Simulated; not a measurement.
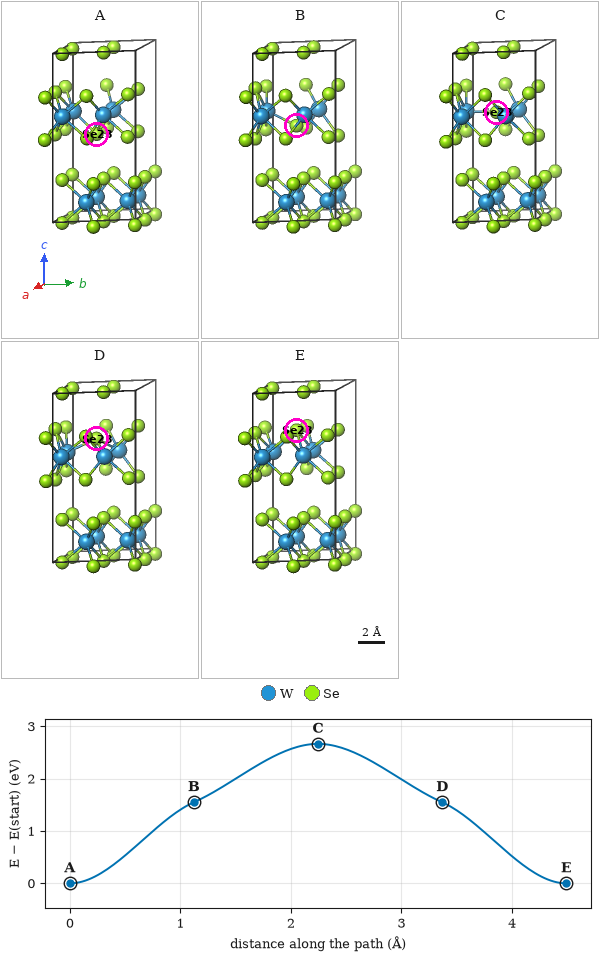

A nudged-elastic-band calculation for a defect cell of composition W$_{8}$Se$_{15}$ with a Se vacancy (23 atoms in the cell). Images are numbered from 0 (start) to 4 (end). Frames A to E are images 0, 1, 2, 3, 4. The picture is a ball-and-stick view of the reduced simulation cell (origin moved), seen slightly off an axis. The moving atom is ringed, with any periodic copies. Lengths and directions refer to the drawn axes. Bonds to atoms that aren't drawn are left out.

Computed with DFT, PAW plane waves, PBE. Run with plane-wave cutoff 420 eV; k-point mesh 3 × 3 × 1; Gaussian smearing 0.1 eV; 3 movable images; climbing image; force threshold 0.05 eV/Å; iteration limit 40.

What happens along the path, and what is the barrier?

The barrier is about 2.67 eV in both directions, with image 2 at the top; the ends have the same energy. It is a vacancy jump: a nearby atom moves into the empty site and leaves its own site empty. A Se atom travels furthest, 3.41 Å from end to end, along +c, on a straight line. At the highest image its nearest neighbour (W) is 2.38 Å away, against 2.52 Å at the start, and the surrounding atoms stand up to 0.56 Å off the mean of their end positions. The band converged in 20 iterations, with a climbing image at the top.

Limits of the set-up: the k-point mesh may be coarse for a cell with partly filled bands; the periodic images lie only 6.7 Å apart, so the values are limited by the cell's size.

The run behind this (23 atoms in its input) took 33 min of wall time on 4 threads of Arm Neoverse V2. The command was `dft run input.yaml --threads 4 --pin off --max-ram 8192MiB --backend cpu --events-out ev --progress --plain --runs-dir out`. The host was shared, and the program was a development build.
